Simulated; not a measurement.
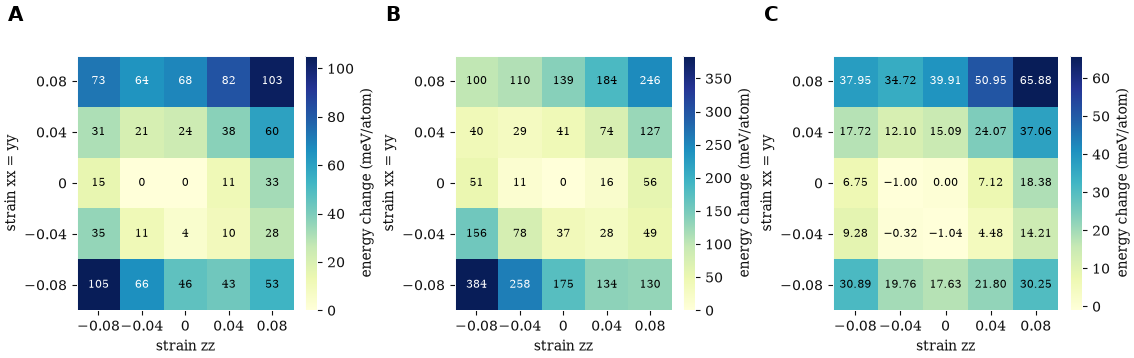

Each panel shows the map of the energy change over strain zz and strain xx = yy for one of these solids: CsCl, Pm-3m (No. 221), 35.0 Å³/atom; GaP, F-43m (No. 216), 20.2 Å³/atom; LiH, Fm-3m (No. 225), 8.4 Å³/atom.

Computed with an electronic-structure code: biaxial strain in the xy plane and strain along z of a crystal, fractional coordinates fixed, by plane-wave density functional theory with PAW datasets, free energies less that of the undisturbed cell, pressure positive in compression. Level: PBEsol, no spin polarisation.

Which panel belongs to which solid?

Answer. A is CsCl (energy change from 0 meV/atom to 105 meV/atom); B is GaP (energy change from 0 meV/atom to 384 meV/atom); C is LiH (energy change from −1.04 meV/atom to 65.88 meV/atom).

For CsCl, limits of the calculation: reference crystal is not relaxed.

For GaP, limits of the calculation: gap closes along the scan on a mesh chosen for the insulator; reference crystal is not relaxed.

For LiH, limits of the calculation: reference crystal is not relaxed.

Cost: 75 of the runs behind this (PBEsol single point; inputs of 2 atoms) needed 0.58 to 3.4 s of wall time each (median 1.7 s), on one thread (processor not recorded). The program was a development build.
